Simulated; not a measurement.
## Geometry relaxation, with input and output: Rh (part 1 of 2)

System: Rh (slab, 4 atoms in the cell).
Method: DFT PBEsol, scalar-relativistic, plane waves, PAW, no spin polarisation.

The structure derives from an entry of the Crystallography Open Database. The input holds or restrains some coordinates. It belongs to a series of runs on one base structure; here: clean slab, lower half held. Figures and captions count atoms from 1; the log counts them from 0 in places.

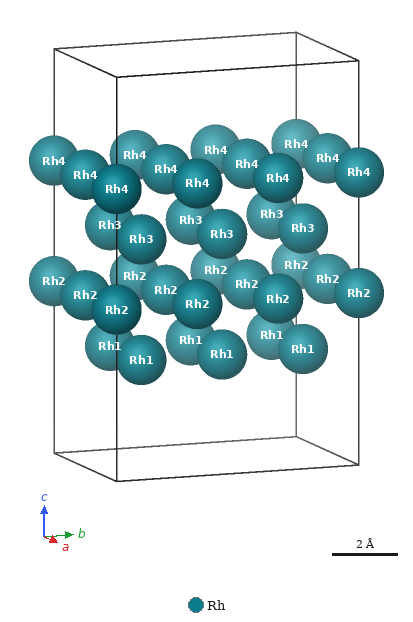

The structure as given in the input (spheres-only view of the 2 × 3 repeat of the cell, with the vacuum cut short, seen slightly off an axis; atoms are numbered from 1 in the order of the input). An atom can appear more than once, as a periodic image.

Results in brief

- outcome: converged under the restraints of the input
- electrons treated: 68
- free energy: −25352.4039 eV
- work function, top face: 5.23 eV
- work function, bottom face: 5.22 eV
- Fermi energy: 4.116 eV
- gap on the k-point mesh: none (metallic)
- final volume: 161.96 Å³
- work function (upper face): 5.23 eV
- largest force (length of the vector) at the end, held atoms and coordinates included: 0.570 eV/Å
- hardware: 2 threads of Intel Xeon @ 2.50GHz (Skylake/Cascade Lake), 192 GiB of memory available, shared host
- wall time: 35 s (CPU time 67 s)
- peak memory: 0.5 GiB

Notes

Warnings of the run: the exchange-correlation potential is rough where the density is thin.

The input
```yaml
crystal:
  lattice:
    - [2.6728587956, 0.0, 0.0]
    - [0.0, 2.6728587956, 0.0]
    - [0.0, 0.0, 22.6699897385]
  atoms:
    - { symbol: Rh, position: [0.5, 0.5, 0.3749450308] }
    - { symbol: Rh, position: [0.0, 0.0, 0.4583150103] }
    - { symbol: Rh, position: [0.5, 0.5, 0.5416849897] }
    - { symbol: Rh, position: [0.0, 0.0, 0.6250549692] }
basis:
  ecutwfc: 420
kpoints:
  mp_grid: { grid: [11, 11, 1] }
hamiltonian:
  xc: pbesol
scf:
  occupations: { method: gaussian, width: 0.1 }
output:
  forces: true
  eigenvalues: true
  write_density: true
  write_potential: true
  elf: true
  volumetric_format: npy
relax:
  adjacent_minimum: "off"
  f_tol: 0.03
  max_steps: 70
  constraints: [{ sites: [0, 1] }]
efield:
  axis: 3
  dipole_correction: true
  ramp_width: 0.04
```

Launched with:
```bash
dft run input.yaml --threads 2 --pin off --max-ram 5120MiB --backend cpu --events-out ev --progress --plain --runs-dir out
```

The program's output
```
Engine: dft, x86_64-unknown-linux-gnu
Pseudopotentials: kind: paw
Pseudopotential: Rh, paw, valence charge 17, recommended cutoff 420 eV (normal), Rh.paw
Functional definition: PBEsol
  exchange = pbesol_x
  correlation = pbesol_c
Crystal: 4 atoms, lattice volume = 161.958 Å³
Basis set: ecut = 420 eV, 3143 PW (Γ), exchange–correlation on 36×36×320 points (8 copies of the dense FFT grid, shifted against one another)
Bands: 41, of which v1, the nominal top of the filled ones, is band 34 counted from 1 (33 counted from 0)
Symmetry: 8 space group operations
k-points: 21 of 121
Non-local potential: Rh, projectors of the file, l = 0: 3, l = 1: 2, l = 2: 2, l = 3: 1
PAW form: soft (Blöchl's): semilocal exchange-correlation on the pseudo side does not see the compensation charge
PAW frozen core: Rh, regenerated for the run's functional, and the local potential with it (the file was generated under x = pbe(κ = 0.804, μ = 0.2195149727645171), c = pbe(β = 0.06672455060314922))
PAW one-centre angular grid: Rh, 590 points (default); XC on 64 Gauss nodes
Initial density: superposition of atomic densities (neutral atoms: chi_scale 0, normalization atom), corrected by the library's trained network
Initial wavefunctions: pseudopotential atomic-orbital guess
Functional: x = pbesol(κ = 0.804, μ = 0.12345679012345678), c = pbesol(β = 0.046)
SCF iter   1: F=—  HF=-25352.416086 eV  |F-HF|=—  |Δ(HF+E_count)|=         —  Δρ=9.36e-3  dr2=3.85e-1  ethr=1.77e-3  p=0.000 e·Å  D=2.30e-13 V/Å  ΔV_dip=-0.00 eV  dr2_dipole=7.76e-9  V_vac-E_F(+/−)=4.80/4.80 eV  ⟨swp⟩=8.5  Hψ=4124  notcnv=0
efield: sawtooth ramp at fractional position 0.9800 (placed from the atoms, in the widest stretch of the axis that holds none; the zero of the levels goes with the place), width 0.0400; the density the first Hamiltonian is built on has a dipole p = 0.000 e·Å; the dipole correction subtracts the counter field D = 2.30e-13 V/Å, which shifts the + side's vacuum level by -0.00 eV against the − side's; the planar-averaged density in the ramp window peaks in size at 3.7e-6 e/Å³
preconditioner: auto → LDOS  [metal: Δε(μ)=0.012 eV  Ē_g=5.421 eV  σ=0.100 eV  W_gap=0.07  n_scr=20 (ndim 8)  ℏωp=17.5 eV  f_vac=0.597  D(μ)=7.71/eV (n_scr^D=72)  β→1.0]
SCF iter   2: F=—  HF=-25352.397560 eV  |F-HF|=—  |Δ(HF+E_count)|=   1.85e-2  Δρ=7.69e-3  dr2=8.82e-2  ethr=5.66e-4  p=-0.000 e·Å  D=-2.18e-4 V/Å  ΔV_dip=0.00 eV  dr2_dipole=8.80e-5  V_vac-E_F(+/−)=5.21/5.21 eV  ⟨swp⟩=2.2  Hψ=1518  notcnv=0  defer=24
SCF iter   3: F=—  HF=-25352.382878 eV  |F-HF|=—  |Δ(HF+E_count)|=   1.47e-2  Δρ=1.83e-3  dr2=8.06e-3  ethr=1.30e-4  p=0.000 e·Å  D=1.99e-4 V/Å  ΔV_dip=-0.00 eV  dr2_dipole=3.06e-6  V_vac-E_F(+/−)=5.16/5.16 eV  ⟨swp⟩=2.8  Hψ=1734  notcnv=0  defer=24
SCF iter   4: F=—  HF=-25352.382414 eV  |F-HF|=—  |Δ(HF+E_count)|=   4.63e-4  Δρ=4.44e-4  dr2=2.01e-3  ethr=1.18e-5  p=-0.000 e·Å  D=-4.04e-5 V/Å  ΔV_dip=0.00 eV  dr2_dipole=1.98e-7  V_vac-E_F(+/−)=5.19/5.18 eV  ⟨swp⟩=2.4  Hψ=1311  notcnv=0  defer=24
SCF iter   5: F=—  HF=-25352.382305 eV  |F-HF|=—  |Δ(HF+E_count)|=   1.09e-4  Δρ=1.68e-4  dr2=5.42e-5  ethr=2.96e-6  p=0.000 e·Å  D=1.11e-5 V/Å  ΔV_dip=-0.00 eV  dr2_dipole=3.70e-8  V_vac-E_F(+/−)=5.21/5.21 eV  ⟨swp⟩=2.0  Hψ=1035  notcnv=0  defer=24
SCF iter   6: F=-25352.382378 eV  HF=-25352.382380 eV  |F-HF|=2.31e-6  |Δ(HF+E_count)|=   7.49e-5  Δρ=4.77e-5  dr2=5.46e-6  ethr=3.31e-8  p=0.000 e·Å  D=1.83e-6 V/Å  ΔV_dip=-0.00 eV  dr2_dipole=7.31e-7  V_vac-E_F(+/−)=5.21/5.21 eV  ⟨swp⟩=21.0  Hψ=9371  notcnv=0
SCF 1 converged in 6 iterations: F = -25352.382378 eV  dr2 = 5.46e-6
  greatest PAW one-centre occupation: 1.000 electrons in one spin orbital (limit 2), on the Rh atom at site 1 (counted from 0), in its partial waves of l = 0
relax step   1: F+E_penalty+E_count = -25352.38237777 eV  Δ(F+E_penalty+E_count) = +0.000e0 eV  max|allowed force component| = 5.708e-1 eV/Å  Δτ_max = 0.0000 Å  (6 SCF iters, dr2 threshold 2.25e-5 eV, accepted)
Initial density: handed on by an earlier stage of this run
Initial wavefunctions: those handed on with the density
iter 1 solved again at ethr=1.70e-3 eV; its pass at ethr=3.10e-3 eV (dr2=1.15e0 eV) is discarded
SCF iter   1: F=—  HF=-25352.421674 eV  |F-HF|=—  |Δ(HF+E_count)|=         —  Δρ=1.09e-2  dr2=1.02e0  ethr=1.70e-3  p=0.000 e·Å  D=8.68e-7 V/Å  ΔV_dip=-0.00 eV  dr2_dipole=2.96e-1  V_vac-E_F(+/−)=5.18/5.18 eV  ⟨swp⟩=1.1  Hψ=3055  notcnv=0  defer=20
efield: sawtooth ramp at fractional position 0.9800 (handed on by an earlier solve), width 0.0400; the density the first Hamiltonian is built on has a dipole p = 0.000 e·Å; the dipole correction subtracts the counter field D = 8.68e-7 V/Å, which shifts the + side's vacuum level by -0.00 eV against the − side's; the planar-averaged density in the ramp window peaks in size at 7.4e-6 e/Å³
preconditioner: auto → LDOS  [metal: Δε(μ)=0.009 eV  Ē_g=5.565 eV  σ=0.100 eV  W_gap=0.05  n_scr=20 (ndim 8)  ℏωp=17.5 eV  f_vac=0.602  D(μ)=7.59/eV (n_scr^D=72)  β→1.0]
SCF iter   2: F=—  HF=-25352.406442 eV  |F-HF|=—  |Δ(HF+E_count)|=   1.52e-2  Δρ=4.34e-3  dr2=1.00e-1  ethr=1.50e-3  p=-0.002 e·Å  D=-1.98e-3 V/Å  ΔV_dip=0.04 eV  dr2_dipole=3.30e-2  V_vac-E_F(+/−)=5.28/5.23 eV  ⟨swp⟩=2.0  Hψ=950  notcnv=0  defer=20
SCF iter   3: F=—  HF=-25352.400316 eV  |F-HF|=—  |Δ(HF+E_count)|=   6.13e-3  Δρ=2.51e-3  dr2=9.08e-3  ethr=1.47e-4  p=0.002 e·Å  D=1.97e-3 V/Å  ΔV_dip=-0.04 eV  dr2_dipole=2.60e-4  V_vac-E_F(+/−)=5.17/5.22 eV  ⟨swp⟩=2.1  Hψ=1368  notcnv=0  defer=20
SCF iter   4: F=—  HF=-25352.398794 eV  |F-HF|=—  |Δ(HF+E_count)|=   1.52e-3  Δρ=5.50e-4  dr2=7.57e-4  ethr=1.34e-5  p=0.000 e·Å  D=9.72e-6 V/Å  ΔV_dip=-0.00 eV  dr2_dipole=6.31e-5  V_vac-E_F(+/−)=5.23/5.23 eV  ⟨swp⟩=2.0  Hψ=1251  notcnv=0  defer=20
SCF iter   5: F=—  HF=-25352.398910 eV  |F-HF|=—  |Δ(HF+E_count)|=   1.16e-4  Δρ=2.77e-4  dr2=2.15e-4  ethr=1.11e-6  p=-0.000 e·Å  D=-3.44e-4 V/Å  ΔV_dip=0.01 eV  dr2_dipole=3.03e-5  V_vac-E_F(+/−)=5.23/5.22 eV  ⟨swp⟩=2.1  Hψ=1153  notcnv=0  defer=20
SCF iter   6: F=—  HF=-25352.398963 eV  |F-HF|=—  |Δ(HF+E_count)|=   5.30e-5  Δρ=9.72e-5  dr2=2.83e-5  ethr=3.17e-7  p=-0.000 e·Å  D=-5.08e-4 V/Å  ΔV_dip=0.01 eV  dr2_dipole=6.81e-7  V_vac-E_F(+/−)=5.23/5.22 eV  ⟨swp⟩=1.8  Hψ=1006  notcnv=0  defer=20
SCF iter   7: F=-25352.398965 eV  HF=-25352.398964 eV  |F-HF|=1.16e-6  |Δ(HF+E_count)|=   7.09e-7  Δρ=3.97e-5  dr2=3.35e-6  ethr=2.99e-8  p=-0.001 e·Å  D=-6.14e-4 V/Å  ΔV_dip=0.01 eV  dr2_dipole=3.59e-8  V_vac-E_F(+/−)=5.23/5.22 eV  ⟨swp⟩=21.0  Hψ=8716  notcnv=0
SCF 2 converged in 7 iterations: F = -25352.398965 eV  dr2 = 3.35e-6
  greatest PAW one-centre occupation: 1.000 electrons in one spin orbital (limit 2), on the Rh atom at site 2 (counted from 0), in its partial waves of l = 0
relax step   2: F+E_penalty+E_count = -25352.39896497 eV  Δ(F+E_penalty+E_count) = -1.659e-2 eV  max|allowed force component| = 2.822e-1 eV/Å  Δτ_max = 0.1104 Å  (7 SCF iters, dr2 threshold 2.04e-5 eV, accepted)
SCF iter   1: F=—  HF=-25352.406644 eV  |F-HF|=—  |Δ(HF+E_count)|=         —  Δρ=3.91e-3  dr2=1.15e-1  ethr=2.38e-3  p=-0.001 e·Å  D=-6.15e-4 V/Å  ΔV_dip=0.01 eV  dr2_dipole=3.19e-2  V_vac-E_F(+/−)=5.24/5.23 eV  ⟨swp⟩=3.1  Hψ=1379  notcnv=0  defer=22
efield: sawtooth ramp at fractional position 0.9800 (handed on by an earlier solve), width 0.0400; the density the first Hamiltonian is built on has a dipole p = -0.001 e·Å; the dipole correction subtracts the counter field D = -6.15e-4 V/Å, which shifts the + side's vacuum level by +0.01 eV against the − side's; the planar-averaged density in the ramp window peaks in size at 6.7e-6 e/Å³
preconditioner: auto → LDOS  [metal: Δε(μ)=0.012 eV  Ē_g=5.523 eV  σ=0.100 eV  W_gap=0.07  n_scr=20 (ndim 8)  ℏωp=17.5 eV  f_vac=0.600  D(μ)=7.86/eV (n_scr^D=72)  β→1.0]
SCF iter   2: F=—  HF=-25352.405154 eV  |F-HF|=—  |Δ(HF+E_count)|=   1.49e-3  Δρ=1.56e-3  dr2=1.69e-2  ethr=1.69e-4  p=0.000 e·Å  D=5.34e-4 V/Å  ΔV_dip=-0.01 eV  dr2_dipole=5.96e-3  V_vac-E_F(+/−)=5.20/5.22 eV  ⟨swp⟩=1.7  Hψ=1051  notcnv=0  defer=22
SCF iter   3: F=—  HF=-25352.404360 eV  |F-HF|=—  |Δ(HF+E_count)|=   7.94e-4  Δρ=1.07e-3  dr2=1.93e-3  ethr=2.48e-5  p=-0.001 e·Å  D=-1.48e-3 V/Å  ΔV_dip=0.03 eV  dr2_dipole=1.04e-4  V_vac-E_F(+/−)=5.25/5.22 eV  ⟨swp⟩=2.0  Hψ=1269  notcnv=0  defer=22
SCF iter   4: F=—  HF=-25352.403910 eV  |F-HF|=—  |Δ(HF+E_count)|=   4.50e-4  Δρ=2.08e-4  dr2=1.53e-4  ethr=2.85e-6  p=-0.001 e·Å  D=-5.59e-4 V/Å  ΔV_dip=0.01 eV  dr2_dipole=2.21e-5  V_vac-E_F(+/−)=5.23/5.22 eV  ⟨swp⟩=2.1  Hψ=1258  notcnv=0  defer=22
SCF iter   5: F=—  HF=-25352.403925 eV  |F-HF|=—  |Δ(HF+E_count)|=   1.59e-5  Δρ=1.07e-4  dr2=3.23e-5  ethr=2.25e-7  p=-0.000 e·Å  D=-4.75e-4 V/Å  ΔV_dip=0.01 eV  dr2_dipole=4.54e-6  V_vac-E_F(+/−)=5.23/5.22 eV  ⟨swp⟩=2.1  Hψ=1184  notcnv=0  defer=22
SCF iter   6: F=-25352.403932 eV  HF=-25352.403935 eV  |F-HF|=2.22e-6  |Δ(HF+E_count)|=   9.16e-6  Δρ=3.95e-5  dr2=4.22e-6  ethr=7.32e-9  p=-0.000 e·Å  D=-4.36e-4 V/Å  ΔV_dip=0.01 eV  dr2_dipole=4.34e-8  V_vac-E_F(+/−)=5.23/5.22 eV  ⟨swp⟩=19.3  Hψ=8974  notcnv=0
SCF 3 converged in 6 iterations: F = -25352.403932 eV  dr2 = 4.22e-6
relax step   3: F+E_penalty+E_count = -25352.40393240 eV  Δ(F+E_penalty+E_count) = -4.967e-3 eV  max|allowed force component| = 1.077e-2 eV/Å  Δτ_max = 0.0417 Å  (6 SCF iters, dr2 threshold 4.98e-6 eV, accepted)
iter 1 solved again at ethr=6.23e-9 eV; its pass at ethr=3.10e-3 eV (dr2=4.24e-6 eV) is discarded
SCF iter   1: F=—  HF=-25352.404039 eV  |F-HF|=—  |Δ(HF+E_count)|=         —  Δρ=3.96e-5  dr2=4.24e-6  ethr=6.23e-9  p=-0.000 e·Å  D=-4.36e-4 V/Å  ΔV_dip=0.01 eV  dr2_dipole=4.21e-8  V_vac-E_F(+/−)=5.23/5.22 eV  ⟨swp⟩=1.0  Hψ=2226  notcnv=0
efield: sawtooth ramp at fractional position 0.9800 (handed on by an earlier solve), width 0.0400; the density the first Hamiltonian is built on has a dipole p = -0.000 e·Å; the dipole correction subtracts the counter field D = -4.36e-4 V/Å, which shifts the + side's vacuum level by +0.01 eV against the − side's; the planar-averaged density in the ramp window peaks in size at 6.4e-6 e/Å³
preconditioner: auto → LDOS  [metal: Δε(μ)=0.009 eV  Ē_g=5.521 eV  σ=0.100 eV  W_gap=0.05  n_scr=20 (ndim 8)  ℏωp=17.5 eV  f_vac=0.600  D(μ)=7.87/eV (n_scr^D=72)  β→1.0]
SCF iter   2: F=—  HF=-25352.403936 eV  |F-HF|=—  |Δ(HF+E_count)|=   1.03e-4  Δρ=2.99e-5  dr2=2.49e-6  ethr=6.23e-9  p=-0.000 e·Å  D=-3.99e-4 V/Å  ΔV_dip=0.01 eV  dr2_dipole=1.05e-7  V_vac-E_F(+/−)=5.23/5.22 eV  ⟨swp⟩=2.0  Hψ=1230  notcnv=0
SCF iter   3: F=—  HF=-25352.403936 eV  |F-HF|=—  |Δ(HF+E_count)|=   3.27e-7  Δρ=1.50e-5  dr2=8.03e-7  ethr=3.66e-9  p=-0.000 e·Å  D=-4.03e-4 V/Å  ΔV_dip=0.01 eV  dr2_dipole=7.72e-8  V_vac-E_F(+/−)=5.23/5.22 eV  ⟨swp⟩=2.0  Hψ=1307  notcnv=0
SCF iter   4: F=—  HF=-25352.403936 eV  |F-HF|=—  |Δ(HF+E_count)|=   2.43e-7  Δρ=5.54e-6  dr2=1.19e-7  ethr=1.18e-9  p=-0.000 e·Å  D=-3.95e-4 V/Å  ΔV_dip=0.01 eV  dr2_dipole=2.09e-8  V_vac-E_F(+/−)=5.23/5.22 eV  ⟨swp⟩=1.7  Hψ=979  notcnv=0
SCF iter   5: F=-25352.403936 eV  HF=-25352.403936 eV  |F-HF|=2.26e-9  |Δ(HF+E_count)|=   7.01e-8  Δρ=1.25e-6  dr2=8.36e-9  ethr=1.47e-10  p=-0.000 e·Å  D=-3.92e-4 V/Å  ΔV_dip=0.01 eV  dr2_dipole=1.92e-9  V_vac-E_F(+/−)=5.23/5.22 eV  ⟨swp⟩=13.0  Hψ=6806  notcnv=0
SCF 4 converged in 5 iterations: F = -25352.403936 eV  dr2 = 8.36e-9
relax step   4: F+E_penalty+E_count = -25352.40393583 eV  Δ(F+E_penalty+E_count) = -3.431e-6 eV  max|allowed force component| = 1.078e-2 eV/Å  Δτ_max = 0.0000 Å  (5 SCF iters, accepted)
```

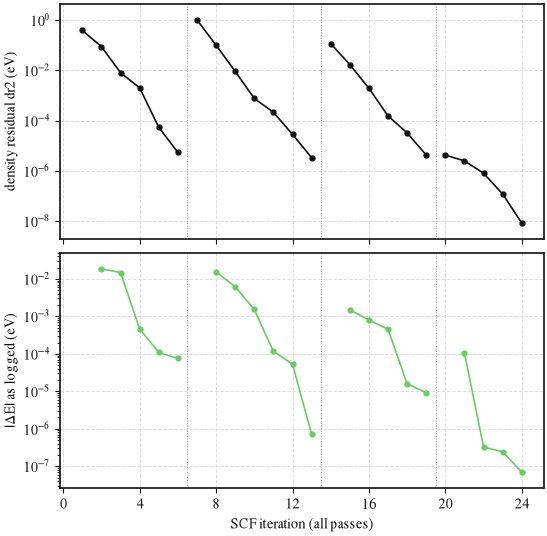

Convergence of the self-consistent field: density residual dr2 and size of the energy change against the SCF iteration. The dotted lines part the SCF passes of the relaxation: geometry steps, rejected trials and re-solves on a re-selected basis. The passes take 6, 7, 6 and 5 iterations.

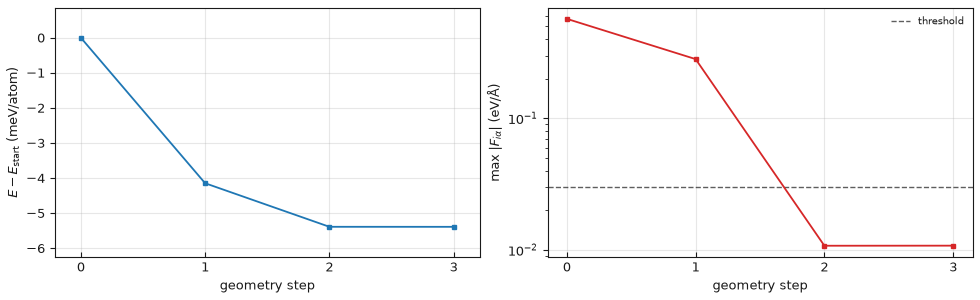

Progress of the restrained relaxation, step by step (the first geometry is step 0 here and step 1 in the log).
